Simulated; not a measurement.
Single-point calculation of FeSi2

FeSi2 (P4/mmm, 3 atoms in the cell), computed with DFT, PBEsol, PAW with the program's default frozen-core files, scalar-relativistic.

The structure derives from an entry of the Crystallography Open Database. It belongs to a series of runs on one base structure; here: spiral at 0.5 of the way from GAMMA to M, PAW files. Figures and captions count atoms from 1; the log counts them from 0 in places.

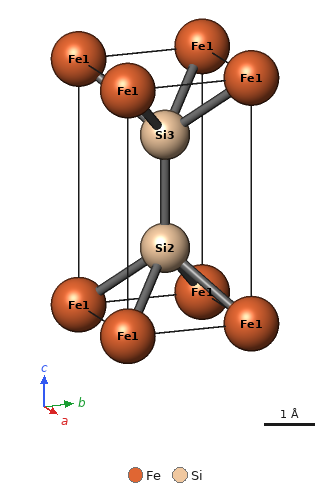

Fig. 1: The structure (ball-and-stick view of the cell of the calculation, seen slightly off an axis; atoms are numbered from 1 in the order of the input). Near neighbours in the crystal (not all of them lie inside the picture): Fe has 8 Si at 2.35 Å; Si has 4 Fe at 2.35 Å and 1 Si at 2.36 Å.

**Results in brief**

```csv
quantity,value
outcome,converged
space group (tolerance 0.01 Å),P4/mmm (123)
electrons treated,24
free energy,−5693.3572 eV
Fermi energy,14.249 eV
net moment of the cell,0.00 μB
integrated absolute moment,0.00 μB
hardware,"2 threads of AMD EPYC (Zen 3), 32 GiB of memory available, shared host"
wall time,36 s (CPU time 72 s)
peak memory,0.59 GiB
```

**Notes**

The program warns: some starting moments were not kept.

**Input file**
```yaml
crystal:
  lattice:
    - [2.684, 0.0, 0.0]
    - [0.0, 2.684, 0.0]
    - [0.0, 0.0, 5.128]
  atoms:
    - { symbol: Fe, position: [0.0, 0.0, 0.0], spin: 3.0, spin_axis: [1.0, 0.0, 0.0] }
    - { symbol: Si, position: [0.5, 0.5, 0.27] }
    - { symbol: Si, position: [0.5, 0.5, 0.73] }
magnetization:
  noncollinear: true
  spin_spiral: { q: [0.25, 0.25, 0.0] }
kpoints:
  mp_grid: { grid: [12, 12, 5], shift: [0.5, 0.5, 0.0] }
scf:
  occupations: { method: fermi_dirac, width: 0.03 }
  lower_state_search: "off"
hamiltonian:
  xc: pbesol
  pseudopotentials: { kind: paw }
output:
  eigenvalues: false
```

Launch command:
```bash
dft run input.yaml --threads 2 --pin off --max-ram 6144MiB --backend cpu --events-out ev --progress --plain --runs-dir out
```

**The program's output**
```
settings of this run that can trade accuracy for cost: output.eigenvalues: false. Do not mix this run's numbers with those of runs without the same settings; the input reference describes each key
Engine: dft, x86_64-unknown-linux-gnu
Pseudopotentials: kind: paw
Pseudopotential: Fe, paw, valence charge 16, recommended cutoff 420 eV (normal), Fe.paw
Pseudopotential: Si, paw, valence charge 4, recommended cutoff 420 eV (normal), Si.paw
Functional definition: PBEsol
  exchange = pbesol_x
  correlation = pbesol_c
Crystal: 3 atoms, lattice volume = 36.941 Å³
Basis set: ecut = 420 eV, 741 PW (Γ)
Bands: 32, of which v1, the nominal top of the filled ones, is band 24 counted from 1 (23 counted from 0)
Symmetry: 4 space group operations
k-points: 126 of 720
Spin spiral: q = (0.25, 0.25, 0) of the reciprocal vectors; moments are told in the frame that turns with it, a site's in that at the site
Non-local potential: Fe, projectors of the file, l = 0: 3, l = 1: 2, l = 2: 3, l = 3: 1
Non-local potential: Si, projectors of the file, l = 0: 2, l = 1: 2, l = 2: 2
PAW form: soft (Blöchl's): semilocal exchange-correlation on the pseudo side does not see the compensation charge
PAW frozen core: Fe, regenerated for the run's functional, and the local potential with it (the file was generated under x = pbe(κ = 0.804, μ = 0.2195149727645171), c = pbe(β = 0.06672455060314922))
PAW frozen core: Si, regenerated for the run's functional, and the local potential with it (the file was generated under x = pbe(κ = 0.804, μ = 0.2195149727645171), c = pbe(β = 0.06672455060314922))
PAW one-centre angular grid: Fe, 590 points (default); XC on 64 Gauss nodes
PAW one-centre angular grid: Si, 110 points (default); XC on 64 Gauss nodes
Initial density: superposition of atomic densities (chi_scale 0.1, normalization cell)
Starting moments: Σ|m| = 3 μB on 1 of 3 sites
Initial wavefunctions: pseudopotential atomic-orbital guess
Functional: x = pbesol(κ = 0.804, μ = 0.12345679012345678), c = pbesol(β = 0.046)
SCF iter   1: F=—  HF=-5693.762313 eV  |F-HF|=—  |Δ(HF+E_count)|=         —  Δρ=1.99e-1  dr2=8.35e0  dr2_m=3.46e0  ethr=3.10e-3  |M|=1.04e0 ∫|m|=1.41e0 μB  |m|>n=0.0e0 m-floor=0.0e0 τ_xc=4.7e-3 mc-row=0.0e0  β_m=0.30  ⟨swp⟩=7.5  Hψ=21896  notcnv=0
preconditioner: auto → none  [metal: Δε(μ)=0.019 eV  Ē_g=8.061 eV  σ=0.030 eV  W_gap=0.16  n_scr=8 (ndim 8)  ℏωp=24.4 eV  f_vac=0.000  D(μ)=1.26/eV (n_scr^D=8)]
SCF iter   2: F=—  HF=-5695.316907 eV  |F-HF|=—  |Δ(HF+E_count)|=    1.55e0  Δρ=2.59e-1  dr2=2.59e1  dr2_m=1.84e0  ethr=3.10e-3  |M|=1.13e0 ∫|m|=1.51e0 μB  |m|>n=0.0e0 m-floor=0.0e0 τ_xc=2.8e-3 mc-row=0.0e0  β_m=0.30  ⟨swp⟩=5.1  Hψ=11418  notcnv=0  defer=248
SCF iter   3: F=—  HF=-5693.066510 eV  |F-HF|=—  |Δ(HF+E_count)|=    2.25e0  Δρ=1.28e-1  dr2=5.85e-1  dr2_m=1.44e0  ethr=3.10e-3  |M|=8.42e-1 ∫|m|=1.22e0 μB  |m|>n=0.0e0 m-floor=0.0e0 τ_xc=2.5e-3 mc-row=0.0e0  β_m=0.30  ⟨swp⟩=4.9  Hψ=10942  notcnv=0  defer=230
SCF iter   4: F=—  HF=-5693.066410 eV  |F-HF|=—  |Δ(HF+E_count)|=   1.00e-4  Δρ=1.04e-1  dr2=4.95e-2  dr2_m=9.49e-1  ethr=2.44e-3  |M|=7.50e-1 ∫|m|=1.11e0 μB  |m|>n=0.0e0 m-floor=0.0e0 τ_xc=2.1e-3 mc-row=0.0e0  β_m=0.30  ⟨swp⟩=2.3  Hψ=5811  notcnv=0  defer=258
SCF iter   5: F=—  HF=-5693.132185 eV  |F-HF|=—  |Δ(HF+E_count)|=   6.58e-2  Δρ=8.77e-2  dr2=6.48e-3  dr2_m=6.72e-1  ethr=2.06e-4  |M|=6.61e-1 ∫|m|=9.94e-1 μB  |m|>n=0.0e0 m-floor=0.0e0 τ_xc=2.0e-3 mc-row=0.0e0  β_m=0.30  ⟨swp⟩=3.0  Hψ=7226  notcnv=0  defer=258
SCF iter   6: F=—  HF=-5693.189983 eV  |F-HF|=—  |Δ(HF+E_count)|=   5.78e-2  Δρ=7.50e-2  dr2=7.28e-4  dr2_m=4.91e-1  ethr=2.70e-5  |M|=5.81e-1 ∫|m|=8.85e-1 μB  |m|>n=0.0e0 m-floor=0.0e0 τ_xc=2.0e-3 mc-row=0.0e0  β_m=0.30  ⟨swp⟩=3.1  Hψ=8273  notcnv=0  defer=256
SCF iter   7: F=—  HF=-5693.231975 eV  |F-HF|=—  |Δ(HF+E_count)|=   4.20e-2  Δρ=6.45e-2  dr2=1.94e-4  dr2_m=3.62e-1  ethr=3.03e-6  |M|=5.12e-1 ∫|m|=7.89e-1 μB  |m|>n=0.0e0 m-floor=0.0e0 τ_xc=1.9e-3 mc-row=0.0e0  β_m=0.30  ⟨swp⟩=2.8  Hψ=8687  notcnv=0  defer=254
SCF iter   8: F=—  HF=-5693.262536 eV  |F-HF|=—  |Δ(HF+E_count)|=   3.06e-2  Δρ=5.53e-2  dr2=1.10e-4  dr2_m=2.66e-1  ethr=8.10e-7  |M|=4.55e-1 ∫|m|=7.07e-1 μB  |m|>n=0.0e0 m-floor=0.0e0 τ_xc=1.8e-3 mc-row=0.0e0  β_m=0.30  ⟨swp⟩=3.0  Hψ=9090  notcnv=0  defer=251
Mixer restart at iter 8: flushing history
spin-set hold released at iteration 8 (site moments contracting): the magnetisation degrees of freedom join the quasi-Newton model from the next iteration; the mixer history was flushed
SCF iter   9: F=—  HF=-5693.284993 eV  |F-HF|=—  |Δ(HF+E_count)|=   2.25e-2  Δρ=4.78e-2  dr2=2.89e-4  dr2_m=1.99e-1  ethr=4.58e-7  |M|=4.05e-1 ∫|m|=6.32e-1 μB  |m|>n=0.0e0 m-floor=0.0e0 τ_xc=1.6e-3 mc-row=0.0e0  β_m=0.35  ⟨swp⟩=3.0  Hψ=9144  notcnv=0  defer=250
SCF iter  10: F=—  HF=-5693.355374 eV  |F-HF|=—  |Δ(HF+E_count)|=   7.04e-2  Δρ=2.37e-2  dr2=1.85e-1  dr2_m=4.91e-2  ethr=4.58e-7  |M|=2.38e-1 ∫|m|=3.74e-1 μB  |m|>n=0.0e0 m-floor=0.0e0 τ_xc=7.9e-4 mc-row=0.0e0  β_m=0.37  ⟨swp⟩=4.8  Hψ=14170  notcnv=0  defer=250
SCF iter  11: F=—  HF=-5693.353403 eV  |F-HF|=—  |Δ(HF+E_count)|=   1.97e-3  Δρ=4.21e-3  dr2=1.13e-4  dr2_m=1.73e-3  ethr=4.58e-7  |M|=8.02e-2 ∫|m|=1.37e-1 μB  |m|>n=0.0e0 m-floor=0.0e0 τ_xc=4.6e-4 mc-row=0.0e0  β_m=0.55  ⟨swp⟩=4.3  Hψ=13899  notcnv=0  defer=235
SCF iter  12: F=—  HF=-5693.355471 eV  |F-HF|=—  |Δ(HF+E_count)|=   2.07e-3  Δρ=2.91e-3  dr2=1.19e-5  dr2_m=8.10e-4  ethr=4.58e-7  |M|=6.21e-2 ∫|m|=1.01e-1 μB  |m|>n=0.0e0 m-floor=0.0e0 τ_xc=1.9e-4 mc-row=0.0e0  β_m=0.77  ⟨swp⟩=2.4  Hψ=7226  notcnv=0  defer=233
SCF iter  13: F=—  HF=-5693.357125 eV  |F-HF|=—  |Δ(HF+E_count)|=   1.65e-3  Δρ=9.54e-4  dr2=1.49e-4  dr2_m=8.41e-5  ethr=4.95e-8  |M|=2.09e-2 ∫|m|=2.92e-2 μB  |m|>n=0.0e0 m-floor=0.0e0 τ_xc=8.5e-6 mc-row=0.0e0  β_m=0.72  ⟨swp⟩=3.8  Hψ=10960  notcnv=0  defer=233
SCF iter  14: F=—  HF=-5693.357159 eV  |F-HF|=—  |Δ(HF+E_count)|=   3.44e-5  Δρ=5.87e-4  dr2=1.78e-5  dr2_m=3.23e-5  ethr=4.95e-8  |M|=1.19e-2 ∫|m|=1.59e-2 μB  |m|>n=0.0e0 m-floor=0.0e0 τ_xc=2.8e-6 mc-row=0.0e0  β_m=0.86  ⟨swp⟩=3.0  Hψ=8659  notcnv=0  defer=233
SCF iter  15: F=—  HF=-5693.357200 eV  |F-HF|=—  |Δ(HF+E_count)|=   4.08e-5  Δρ=1.75e-4  dr2=4.48e-6  dr2_m=2.70e-6  ethr=4.95e-8  |M|=2.77e-3 ∫|m|=4.57e-3 μB  |m|>n=0.0e0 m-floor=0.0e0 τ_xc=2.1e-7 mc-row=0.0e0  β_m=0.80  ⟨swp⟩=3.4  Hψ=8905  notcnv=0  defer=233
SCF iter  16: F=—  HF=-5693.357200 eV  |F-HF|=—  |Δ(HF+E_count)|=   4.55e-8  Δρ=9.04e-5  dr2=4.67e-7  dr2_m=7.21e-7  ethr=1.87e-8  |M|=1.65e-3 ∫|m|=2.51e-3 μB  |m|>n=0.0e0 m-floor=0.0e0 τ_xc=4.6e-8 mc-row=0.0e0  β_m=0.78  ⟨swp⟩=2.0  Hψ=6835  notcnv=0  defer=233
SCF iter  17: F=—  HF=-5693.357201 eV  |F-HF|=—  |Δ(HF+E_count)|=   6.08e-7  Δρ=2.02e-5  dr2=1.20e-7  dr2_m=3.62e-8  ethr=1.94e-9  |M|=3.67e-4 ∫|m|=5.26e-4 μB  |m|>n=0.0e0 m-floor=0.0e0 τ_xc=1.7e-9 mc-row=0.0e0  β_m=0.89  ⟨swp⟩=2.5  Hψ=7327  notcnv=0  defer=233
iter 18 did not close the SCF: its close was put off for a magnetic moment that had not settled (scf_convergence_deferred on its scf_iter line)
SCF iter  18: F=-5693.357201 eV  HF=-5693.357201 eV  |F-HF|=5.25e-8  |Δ(HF+E_count)|=   3.33e-8  Δρ=1.22e-5  dr2=5.31e-8  dr2_m=1.99e-9  ethr=4.17e-10  |M|=8.41e-5 ∫|m|=1.33e-4 μB  |m|>n=0.0e0 m-floor=0.0e0 τ_xc=7.1e-11 mc-row=0.0e0  β_m=0.82  ⟨swp⟩=3.1  Hψ=10607  notcnv=0
iter 19 did not close the SCF: its close was put off for a magnetic moment that had not settled (scf_convergence_deferred on its scf_iter line)
SCF iter  19: F=-5693.357201 eV  HF=-5693.357201 eV  |F-HF|=5.55e-11  |Δ(HF+E_count)|=   3.55e-9  Δρ=1.57e-6  dr2=4.55e-11  dr2_m=2.23e-10  ethr=2.21e-10  |M|=2.20e-5 ∫|m|=3.90e-5 μB  |m|>n=0.0e0 m-floor=0.0e0 τ_xc=6.6e-12 mc-row=0.0e0  β_m=0.89  ⟨swp⟩=1.0  Hψ=9202  notcnv=0
SCF iter  20: F=-5693.357201 eV  HF=-5693.357201 eV  |F-HF|=4.37e-11  |Δ(HF+E_count)|=  2.71e-10  Δρ=4.65e-7  dr2=4.60e-11  dr2_m=1.98e-11  ethr=1.00e-12  |M|=4.96e-6 ∫|m|=9.07e-6 μB  |m|>n=0.0e0 m-floor=0.0e0 τ_xc=3.3e-13 mc-row=0.0e0  ⟨swp⟩=2.0  Hψ=12928  notcnv=0
WARN: the starting moments were not kept: the SCF closed with an absolute magnetisation of 9.0e-6 μB, where they sum to 3 μB in size (1 site). That is at most 0.1 of that sum. Measured as dr2_m measures the in/out step, that magnetisation stands 9.1e-11 eV from none, at or under the dr2_threshold of 1.0e-7 eV: it is no larger than a step whose dr2_m would equal this threshold. The system may hold no moment; this SCF shows only that its start led to no more than that. To try another start: raise the starting moments (crystal.atoms[].spin, magnetization.per_species, magnetization.initial_magnetization, or on a non-collinear deck that types none of these the spinor_matrix: blocks that start its atoms; where the total moment is fixed, keep their sum and leave initial_magnetization as it is; typed ones take the place of any that the run laid by itself, positive ones on a crystal's lanthanoids without a Hubbard term where scf.initial_density.shell_occupations: [] is typed) or, if the notice of its spin-set hold's release reads "site moments contracting" or "site moments show no strong build", lengthen the hold (scf.mixing.spin_hold: { on: { confirm: 4 } }). Each may lead to a state that holds a moment. A second SCF, from the converged charge density, with the starting moments and any scf.initial_density.shell_occupations laid on it anew, would have followed, and was not run: the deck does not ask for one (magnetization.retry_lost_moments is false, the default). To let it run, set magnetization.retry_lost_moments: true and run the deck again, where that key's refused combinations let it; where memory then withholds it, that run's warning says so.
SCF 1 converged in 20 iterations: F = -5693.357201 eV  dr2 = 4.60e-11
  greatest PAW one-centre occupation: 1.001 electrons in one spin orbital (limit 2), on the Fe atom at site 0 (counted from 0), in its partial waves of l = 1
```

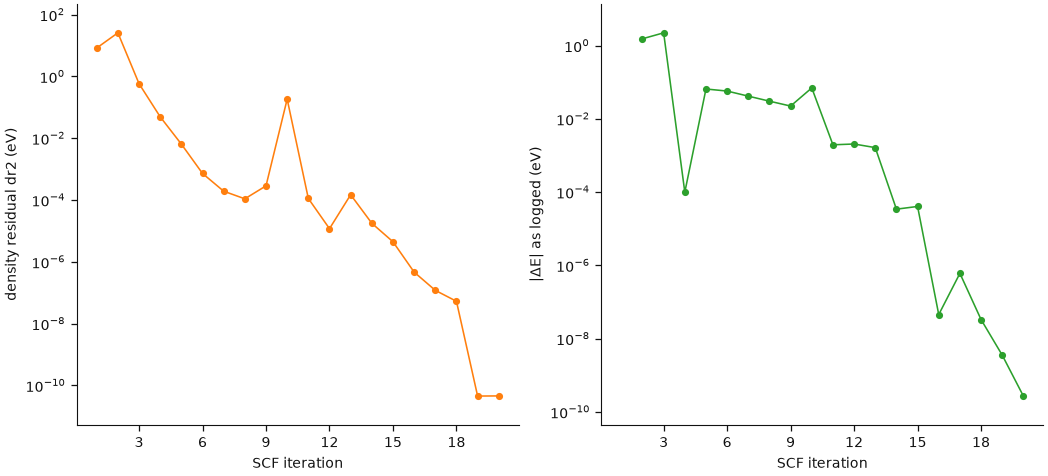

Fig. 2: Convergence of the self-consistent field: density residual dr2 and size of the energy change against the SCF iteration. The residual falls unevenly and jumps up by a factor of two or more 4 times on the way down.

```
SCF converged after 20 iterations
Magnetization: |M| = 0.0000 μB,  M = (+0.0000, -0.0000, +0.0000) μB
Absolute magnetization: 0.0000 μB (∫|m|, with the PAW one-centre terms)
  site 0: m = (+0.0000, -0.0000, +0.0000) μB, |m| = 0.0000 μB  (R = 0.97 Å)
  site 1: m = (-0.0000, +0.0000, +0.0000) μB, |m| = 0.0000 μB  (R = 0.97 Å)
  site 2: m = (-0.0000, +0.0000, +0.0000) μB, |m| = 0.0000 μB  (R = 0.97 Å)
Free energy (F): -5693.357201 eV
Harris-Foulkes:  -5693.357201 eV  (|F-HF|=4.37e-11)
Internal energy: -5693.353441 eV  (E = F + TS)
E sigma→0 (E₀):  -5693.355321 eV
Entropy (-TS):   -0.003760 eV (-1.253 meV/atom)
Fermi energy:    14.248508 eV
--- Per-component energies (eV) ---
  E_band       = -224.657607
  E_kinetic    = 448.204122
  E_local      = -3524.501494  (includes V_loc(G=0)·N_el)
  E_nonlocal   = 264.039495
  E_hartree    = 1570.306731
  E_xc         = -232.718310
  E_vxc        = -253.415681  (∫ρ·V_xc dr)
  E_paw        = -2330.822904  (= ΣΔE_a)
  E_vpaw       = -299.598816  (= ΣTr[D̂ρ^β])
  E_aug_tail   = 0.000800  (compensation charges beyond the density's cutoff)
  E_ewald      = -1888.104205
  E_core_change = 0.242323  (= ΣΔE_core)
  E_smearing   = -0.003760  (= −TS)
  E_closure    = -0.000000  (closes the sum)
  Σ components = -5693.357201   (vs F -5693.357201, Δ=0.00e0)
settings of this run that can trade accuracy for cost: output.eigenvalues: false. Do not mix this run's numbers with those of runs without the same settings; the input reference describes each key
```
